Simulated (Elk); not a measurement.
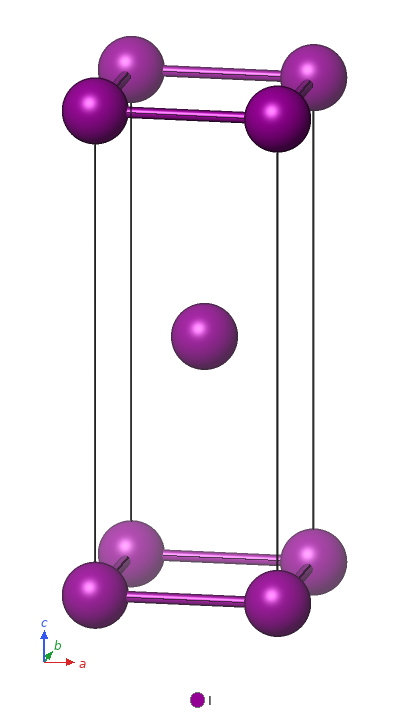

Drawn in the ball-and-stick manner and seen slightly off an axis. The conventional unit cell is outlined; an atom on or near a face, edge or corner is repeated at each equivalent position.

Sticks mark I–I up to 3.22 Å (cut-off distances).

### How many atoms does the box hold, once sharing is allowed for?

2 (iodine), counting shared atoms by their share.

### What lattice type does the structure have?

Body-centred tetragonal.

### Determine the space group.

I4/mmm (No. 139), with I on 2a.

The initial geometry was a structure listed in the Materials Project. The cell was then strained or its atoms displaced on purpose. It went into a calculation with Elk.

Timing: the Elk run behind this needed 77 s on one thread (processor not recorded).
